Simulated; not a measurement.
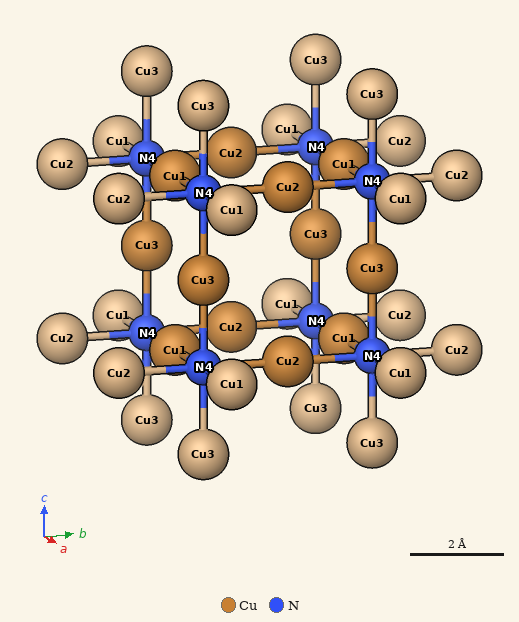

Figure 1. The input geometry (ball-and-stick view of the cell of the calculation, seen slightly off an axis; neighbours outside the cell are drawn fainter; atoms are numbered from 1 in the order of the input). An atom can appear more than once, as a periodic image. Near neighbours in the periodic cell (some may lie outside the picture): Cu has 2 N at 1.93 Å; N has 6 Cu at 1.93 Å.

**Single-point calculation of Cu3N**

Cu3N (Pm-3m, 4 atoms in the cell), computed with DFT RPBE, scalar-relativistic, plane waves, PAW, no spin polarisation.

The structure derives from an entry of the Crystallography Open Database. It belongs to a series of runs on one base structure; here: volume 14.343 Å³/atom. Figures and captions count atoms from 1; the log counts them from 0 in places.

The input
```yaml
crystal:
  lattice:
    - [3.8568490536, 0.0, 0.0]
    - [0.0, 3.8568490536, 0.0]
    - [0.0, 0.0, 3.8568490536]
  atoms:
    - { symbol: Cu, position: [0.5, 0.0, 0.0] }
    - { symbol: Cu, position: [0.0, 0.5, 0.0] }
    - { symbol: Cu, position: [0.0, 0.0, 0.5] }
    - { symbol: "N", position: [0.0, 0.0, 0.0] }
basis:
  ecutwfc: 420
  ecutrho_ratio: 4
kpoints:
  mp_grid: { grid: [8, 8, 8] }
hamiltonian:
  xc: rpbe
scf:
  occupations: { method: gaussian, width: 0.05 }
output:
  forces: true
  stress: true
  eigenvalues: true
```

Command:
```bash
dft run input.yaml --threads 4 --pin off --max-ram 8192MiB --backend cpu --events-out ev --progress --plain --runs-dir out
```

The program's output
```
Engine: dft, aarch64-unknown-linux-gnu
Pseudopotentials: kind: paw
Pseudopotential: Cu, paw, valence charge 19, recommended cutoff 420 eV (normal), Cu.paw
Pseudopotential: N, paw, valence charge 5, recommended cutoff 420 eV (normal), N.paw
Functional definition: RPBE
  parameter kappa = 0.804
  parameter beta = 0.06672455060314922
  exchange = rpbe_x(kappa = kappa, mu = beta*pi^2/3)
  correlation = pbe_c(beta = beta)
Crystal: 4 atoms, lattice volume = 57.372 Å³
Basis set: ecut = 420 eV, 1141 PW (Γ), exchange–correlation on 54×54×54 points (8 copies of the dense FFT grid, shifted against one another)
Bands: 38, of which v1, the nominal top of the filled ones, is band 31 counted from 1 (30 counted from 0)
Symmetry: 48 space group operations
Space group: Pm-3m (ITA 221), of the structure as read, at distance tolerance 3.9e-5 Å
k-points: 35 of 512
Non-local potential: Cu, projectors of the file, l = 0: 3, l = 1: 2, l = 2: 3, l = 3: 1
Non-local potential: N, projectors of the file, l = 0: 2, l = 1: 2, l = 2: 1
PAW form: soft (Blöchl's): semilocal exchange-correlation on the pseudo side does not see the compensation charge
PAW frozen core: Cu, regenerated for the run's functional, and the local potential with it (the file was generated under x = pbe(κ = 0.804, μ = 0.2195149727645171), c = pbe(β = 0.06672455060314922))
PAW frozen core: N, regenerated for the run's functional, and the local potential with it (the file was generated under x = pbe(κ = 0.804, μ = 0.2195149727645171), c = pbe(β = 0.06672455060314922))
PAW one-centre angular grid: Cu, 590 points (default); XC on 64 Gauss nodes
PAW one-centre angular grid: N, 110 points (default); XC on 64 Gauss nodes
Initial density: superposition of atomic densities (neutral atoms: chi_scale 0, normalization atom), corrected by the library's trained network
Initial wavefunctions: pseudopotential atomic-orbital guess
Functional: x = rpbe, c = pbe(β = 0.06672455060314922)
SCF iter   1: F=—  HF=-20275.487239 eV  |F-HF|=—  |Δ(HF+E_count)|=         —  Δρ=1.05e-2  dr2=3.48e-2  ethr=1.77e-3  ⟨swp⟩=6.1  Hψ=4683  notcnv=0  defer=15
preconditioner: auto → Resta (q_TF=auto, 2.764 Å⁻¹)  ε∞=11.1  [insulator: Δε(μ)=0.368 eV  Ē_g=9.509 eV  σ=0.050 eV  W_gap=1.00  n_scr=18 (ndim 8)  ℏωp=30.2 eV  f_vac=0.136  D(μ)=0.00/eV (n_scr^D=0)  ε∞_Penn≈11.1]
SCF iter   2: F=—  HF=-20275.485971 eV  |F-HF|=—  |Δ(HF+E_count)|=   1.27e-3  Δρ=6.49e-3  dr2=1.24e-2  ethr=5.62e-5  ⟨swp⟩=2.2  Hψ=2509  notcnv=0  defer=66
SCF iter   3: F=—  HF=-20275.481363 eV  |F-HF|=—  |Δ(HF+E_count)|=   4.61e-3  Δρ=2.07e-3  dr2=1.21e-3  ethr=2.00e-5  ⟨swp⟩=2.5  Hψ=2303  notcnv=0  defer=31
automatic band count: iteration 3 solves 37 bands in place of 38: the levels show a gap, and the empty bands left out lie too high to hold charge; the band table lists the bands solved (type scf.n_extra_bands for more)
SCF iter   4: F=—  HF=-20275.481300 eV  |F-HF|=—  |Δ(HF+E_count)|=   6.29e-5  Δρ=4.28e-4  dr2=5.15e-5  ethr=1.96e-6  ⟨swp⟩=2.0  Hψ=1540  notcnv=0  defer=31
SCF iter   5: F=—  HF=-20275.481276 eV  |F-HF|=—  |Δ(HF+E_count)|=   2.42e-5  Δρ=2.75e-4  dr2=2.11e-5  ethr=8.30e-8  ⟨swp⟩=2.0  Hψ=1917  notcnv=0  defer=31
SCF iter   6: F=—  HF=-20275.481291 eV  |F-HF|=—  |Δ(HF+E_count)|=   1.46e-5  Δρ=4.25e-5  dr2=8.02e-7  ethr=3.41e-8  ⟨swp⟩=2.0  Hψ=1876  notcnv=0  defer=31
SCF iter   7: F=—  HF=-20275.481292 eV  |F-HF|=—  |Δ(HF+E_count)|=   1.68e-6  Δρ=2.48e-5  dr2=4.14e-7  ethr=1.61e-10  ⟨swp⟩=7.0  Hψ=5480  notcnv=0
SCF iter   8: F=-20275.481293 eV  HF=-20275.481293 eV  |F-HF|=8.11e-8  |Δ(HF+E_count)|=   9.60e-7  Δρ=6.20e-6  dr2=4.30e-8  ethr=1.61e-10  ⟨swp⟩=3.6  Hψ=5081  notcnv=0
SCF 1 converged in 8 iterations: F = -20275.481293 eV  dr2 = 4.30e-8
  greatest PAW one-centre occupation: 1.000 electrons in one spin orbital (limit 2), on the Cu atom at site 0 (counted from 0), in its partial waves of l = 0
SCF converged after 8 iterations
Free energy (F): -20275.481293 eV
Harris-Foulkes:  -20275.481293 eV  (|F-HF|=8.11e-8)
Internal energy: -20275.481293 eV  (E = F + TS)
E sigma→0 (E₀):  -20275.481293 eV
Entropy (-TS):   -0.000000 eV (-0.000 meV/atom)
Fermi energy:    10.930830 eV
--- Per-component energies (eV) ---
  E_band       = -1407.698116
  E_kinetic    = 1025.791776
  E_local      = -15615.028382  (includes V_loc(G=0)·N_el)
  E_nonlocal   = 1226.270081
  E_hartree    = 6881.327809
  E_xc         = -324.738652
  E_vxc        = -416.894977  (∫ρ·V_xc dr)
  E_paw        = -5142.919859  (= ΣΔE_a)
  E_vpaw       = -1390.482221  (= ΣTr[D̂ρ^β])
  E_aug_tail   = 0.001068  (compensation charges beyond the density's cutoff)
  E_ewald      = -8326.040061
  E_core_change = -0.145074  (= ΣΔE_core)
  E_smearing   = -0.000000  (= −TS)
  E_closure    = 0.000000  (closes the sum)
  Σ components = -20275.481293   (vs F -20275.481293, Δ=0.00e0)
--- Forces (eV/Å), atoms counted from 1 ---
  atom   1  Cu    -0.00000000    -0.00000000    -0.00000000
  atom   2  Cu     0.00000000     0.00000000     0.00000000
  atom   3  Cu     0.00000000     0.00000000     0.00000000
  atom   4  N      0.00000000     0.00000000     0.00000000
  max |Σ_I F_I| component: 8.26e-29 eV/Å
--- Stress (GPa, compression-positive) ---
        1.142890      -0.000000       0.000000
        0.000000       1.142890       0.000000
       -0.000000       0.000000       1.142890
  P = ⅓ Tr σ = 1.1429 GPa (11.429 kbar)
--- Band table (eV; the first three rows and the last of 35) ---
  k-point 0: bands = ["-101.8075", "-101.8021", "-101.8021", "-59.2970", "-59.2970", "-59.2970", "-59.0257", "-59.0257", "-59.0257", "-59.0226", "-59.0226", "-59.0226", "-5.8644", "5.7460", "6.1622", "6.1622", "6.1622", "7.1155", "7.1155", "7.1155", "7.4999", "7.4999", "8.3829", "8.3829", "8.5518", "8.5518", "8.5518", "9.0542", "9.0542", "9.0542", "9.0923", "11.6733", "15.9328", "15.9328", "17.3246", "17.3246", "17.3246"]
  k-point 1: bands = ["-101.8073", "-101.8023", "-101.8021", "-59.2969", "-59.2969", "-59.2968", "-59.0259", "-59.0256", "-59.0256", "-59.0227", "-59.0227", "-59.0226", "-5.8116", "5.4419", "6.0096", "6.0096", "6.0523", "7.1309", "7.2660", "7.2660", "7.5100", "7.5626", "8.3842", "8.5360", "8.5535", "8.5535", "8.5815", "9.0542", "9.0559", "9.0957", "9.0957", "11.8501", "15.2776", "16.0261", "17.3959", "17.3959", "18.0887"]
  k-point 2: bands = ["-101.8069", "-101.8028", "-101.8021", "-59.2966", "-59.2966", "-59.2964", "-59.0264", "-59.0254", "-59.0254", "-59.0232", "-59.0232", "-59.0226", "-5.6787", "4.5515", "5.7506", "5.7506", "6.3241", "7.1696", "7.5035", "7.5035", "7.5121", "7.7327", "8.3861", "8.4963", "8.5574", "8.5574", "8.6958", "8.9513", "9.0544", "9.2179", "9.2179", "12.1687", "14.4856", "16.3172", "17.5821", "17.5821", "19.4520"]
  k-point 34: bands = ["-101.8039", "-101.8039", "-101.8039", "-59.3283", "-59.2797", "-59.2797", "-59.0387", "-59.0387", "-59.0387", "-59.0109", "-59.0109", "-59.0109", "-4.6675", "3.3038", "3.3038", "3.3038", "7.3631", "7.9372", "7.9372", "7.9372", "7.9610", "7.9610", "7.9610", "8.7325", "8.7325", "9.0146", "9.0146", "9.0146", "10.7801", "10.7801", "10.7801", "11.6895", "11.6895", "11.6895", "16.9424", "18.5858", "18.5858"]
```

Summary

- outcome: converged
- space group (tolerance 0.01 Å): Pm-3m (221)
- electrons treated: 62
- free energy: −20275.4813 eV
- Fermi energy: 10.931 eV
- gap on the k-point mesh: 0.30 eV
- pressure: 1.14 GPa
- largest force (length of the vector): under 0.001 eV/Å
- hardware: 4 threads of Arm Neoverse V2, 24 GiB of memory available, shared host
- wall time: 1.6 s (CPU time 5.5 s)
- peak memory: 0.38 GiB
